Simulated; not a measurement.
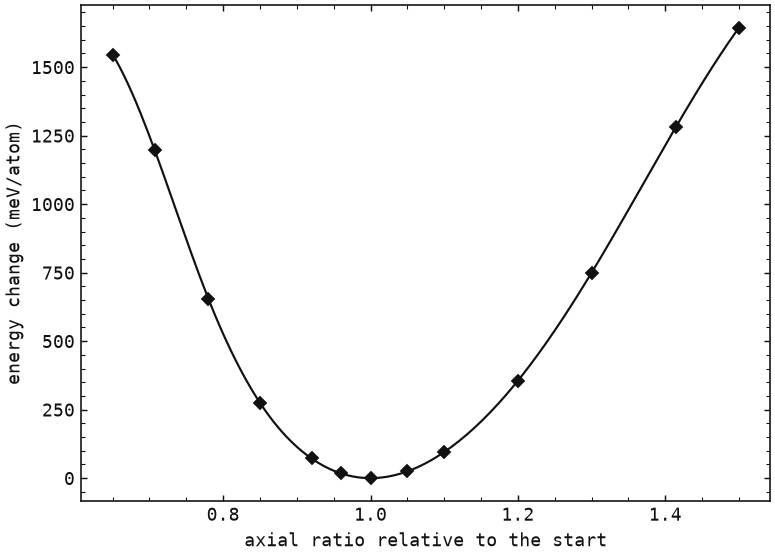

Figure. Energy change against relative axial ratio for HfO₂, space group Fm-3m (No. 225).

The energy change is 1546 meV/atom at relative axial ratio 0.650 and 1644 meV/atom at 1.500; the lowest computed point is at relative axial ratio 1.000 (0 meV/atom).

Calculation: deformation of a crystal at fixed volume, lengths along the axis scaled against those across it, fractional coordinates fixed, by plane-wave density functional theory with PAW datasets, free energies less that of the undisturbed cell; scalar-relativistic. Level: PBE, no spin polarisation.

wave cutoff 420 eV; k mesh 8×8×8; occupations Gaussian; smearing width 0.05 eV; k shift (0, 0, 0) (mesh steps); start relaxed; path tetragonal; axis direction (0, 0, 1) (Cartesian unit vector).

Starting cell:
```yaml
crystal:
  lattice:
    - [0.00000, 2.54881, 2.54881]
    - [2.54881, 0.00000, 2.54881]
    - [2.54881, 2.54881, 0.00000]
  atoms:
    - { symbol: Hf, position: [0.00000, 0.00000, 0.00000] }
    - { symbol: O, position: [0.25000, 0.25000, 0.25000] }
    - { symbol: O, position: [0.75000, 0.75000, 0.75000] }
```

Keep in mind: gap closes along the scan on a mesh chosen for the insulator.

Cost: 13 of the runs behind this (PBE single point; inputs of 3 atoms) took 1.5 to 3.7 s of wall time each (median 2.9 s), on one thread of Intel Xeon Platinum 8259CL (Skylake/Cascade Lake). Launch command: `dft run input.yaml --threads 1 --pin off --max-ram 2560MiB --backend cpu --events-out ev --progress --plain --runs-dir out`. The hosts were shared, so the times are rough. The program was a development build.
